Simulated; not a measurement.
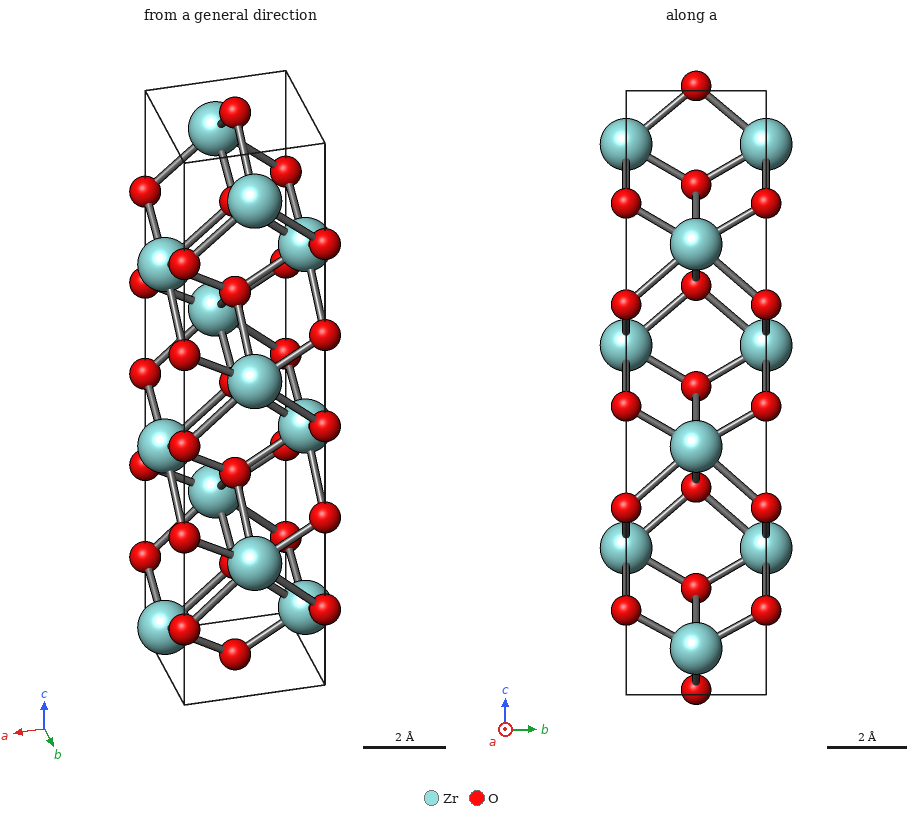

Structure drawing (ball-and-stick), viewed from a general direction and along the a axis. Atoms at the boundary of the conventional unit cell (the box) are drawn once for each face, edge or corner they touch.

Cell parameters: a = 3.57 Å, b = 3.58 Å, c = 15.46 Å, α = 90.00°, β = 90.00°, γ = 90.00°.

Sticks mark O–Zr up to 2.61 Å (cut-off distances).

What is the formula unit?

Answer. Zr$_{6}$O$_{11}$. The cell holds 6 Zr, 11 O, counting shared atoms by their share.

What space-group symmetry does the structure have?

Answer. Pmm2 (No. 25).

What does the coordination shell of O look like?

Answer. Each O has four Zr in a distorted tetrahedral arrangement at about 2.0 to 2.4 Å.

Is the bonded network molecular, chain-like, layered or three-dimensional?

Answer. The bonds build a three-dimensional framework.

It goes back to a structure listed in the Materials Project. The picture shows the end point of a geometry optimisation with DFT PBEsol, scalar-relativistic, plane waves, PAW.

Timing: the PBEsol cell relaxation behind this (17 atoms in its input) took 5.9 min of wall time on 4 threads of Intel Xeon at 2.7 GHz, with a peak memory of 1.6 GiB. The host was shared with other jobs. The program was a development build.
